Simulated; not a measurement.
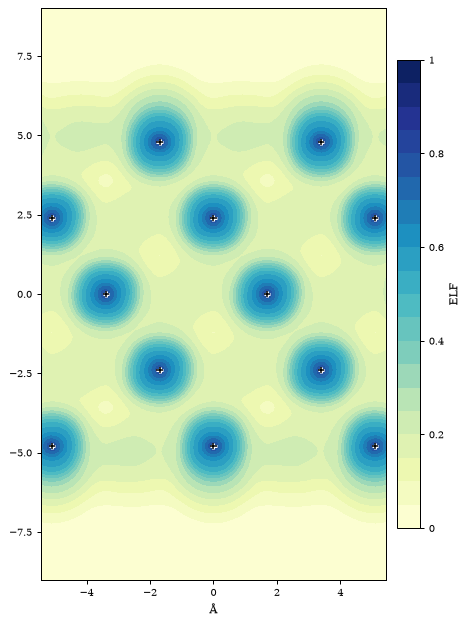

The ELF on a plane through atoms (crosses mark nuclei in the plane).

All numbers below come from an electronic-structure code, DFT PBE, scalar-relativistic, plane waves, PAW.

Candidates:
A. Ti$_{3}$Al, a = 5.76 Å, b = 5.76 Å, c = 4.65 Å, α = 90.00°, β = 90.00°, γ = 120.00°. Space group P6₃/mmc; computed without spin polarisation.
B. Au (slab), a = 2.94 Å, b = 2.94 Å, c = 24.60 Å, α = 90.00°, β = 90.00°, γ = 120.00°. Computed without spin polarisation.
C. HgTe, a = 4.15 Å, b = 4.15 Å, c = 3.27 Å, α = 90.00°, β = 90.00°, γ = 90.00°. Space group P4/mmm; started from the AuCd (B19)_51 prototype, which need not be the ambient phase.

Which candidate gave the map?

Answer. Candidate B: Au on the (110) plane of the calculation cell, a cut from vacuum to vacuum, which holds Au. Au–Au (2.94 Å): the ELF is about 0.20 at the midpoint: no localised pair shows between them.

Time and hardware: 3 timed runs behind this (inputs of 2 to 8 atoms) needed 12 s to 3.2 min of wall time each, on 1 to 4 threads of various Arm Neoverse and Intel Xeon processors. The hosts were shared, and the program was a development build.
